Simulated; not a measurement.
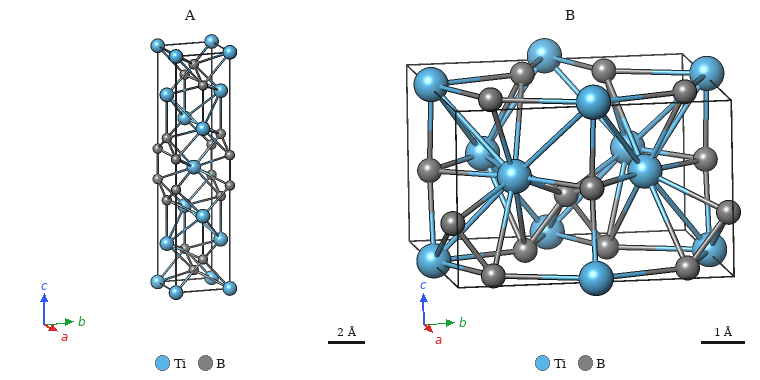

Two structures of Ti3B4, each relaxed to rest (conventional cells in solid outline, small ones repeated, not to one scale). Method: DFT PBE, scalar-relativistic, plane waves, PAW, without spin polarisation.

**What are the two structures?**

A: 14 atoms a cell on a body-centred orthorhombic lattice, Immm. B: 14 atoms a cell on a base-centred monoclinic lattice, Cm.

**Which structure is more stable?**

A is lower, by 788 meV/atom at this level of theory (energies at zero smearing). Volumes: A 9.7, B 11.3 Å³/atom.

One or both may be structure types tried for this composition rather than known phases.

Time and hardware: of two timed runs behind this (PBE cell relaxation), the shorter took 3.7 min of wall time and the longer 6.9 min, on one thread of Arm Neoverse V1 or Intel Xeon 6975P-C (Granite Rapids). Shared hosts; development build.
